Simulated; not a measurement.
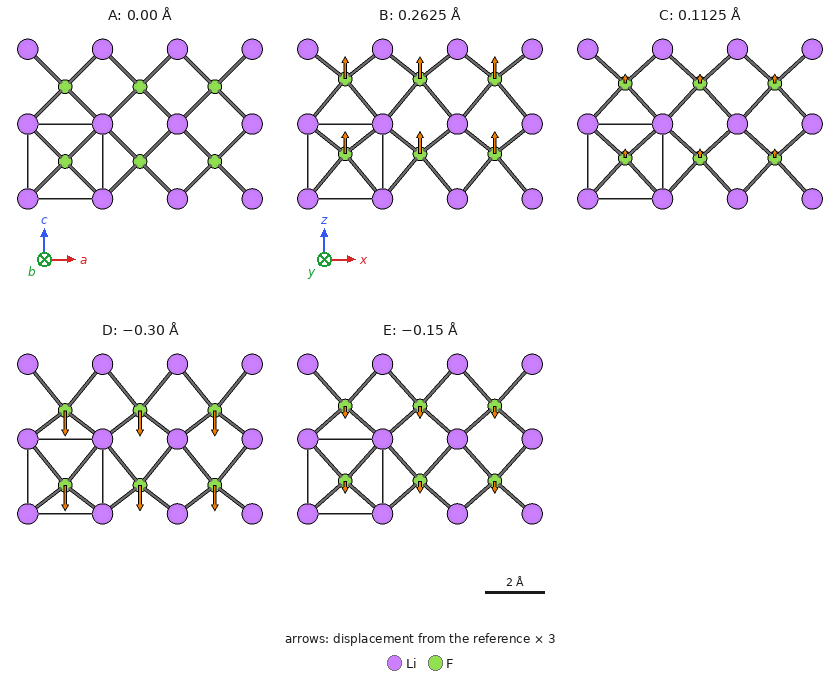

A scan of a crystal of LiF (Pm-3m): the whole F sublattice is shifted rigidly, along Cartesian [0 0 1], all else fixed. Style: ball-and-stick. Shown: the cell of the calculation, repeated 3 × 3 × 2 with one cell outlined, along the b axis. Orange arrows: displacements from the reference.

Theory: DFT r2SCAN, scalar-relativistic, plane waves, PAW. Settings: plane-wave cutoff 500 eV; k-point mesh 10 × 10 × 10; occupations gaussian; smearing width 0.05 eV; no spin polarisation. Energies (free energies at the smearing named) are counted from the cell as listed in its source, which wasn't relaxed.

Question: Rank the frames from lowest to highest energy.

Answer: Lowest first: D (the displacement −0.30 Å, −17.0 meV/cell), B (the displacement 0.2625 Å, −13.5 meV/cell), E (the displacement −0.15 Å, −4.8 meV/cell), C (the displacement 0.1125 Å, −2.8 meV/cell), A (the displacement 0.00 Å, 0.0 meV/cell). Over the whole scan: the lowest computed point lies at the displacement −0.30 Å and 0.30 Å (by symmetry) (−17.0 meV/cell). A local maximum lies at 0.00 Å (0.0 meV/cell). The energy is still falling at the end of the range, so the minimum along this coordinate lies there or beyond. The end points stand at −17.0 meV/cell (−0.30 Å) and −17.0 meV/cell (0.30 Å). The reference isn't the lowest point: the distortion gains at least 17.0 meV/cell. The distortion takes the space group from Pm-3m to P4mm.

Cost: 9 of the runs behind this (r2SCAN single point; inputs of 2 atoms) needed 0.84 to 2.1 s of wall time each (median 2 s), on one thread (processor not recorded). Launch command: `dft run input.yaml --threads 1 --pin off --max-ram 1228MiB --backend cpu --events-out ev --progress --plain --runs-dir out`. The program was a development build.
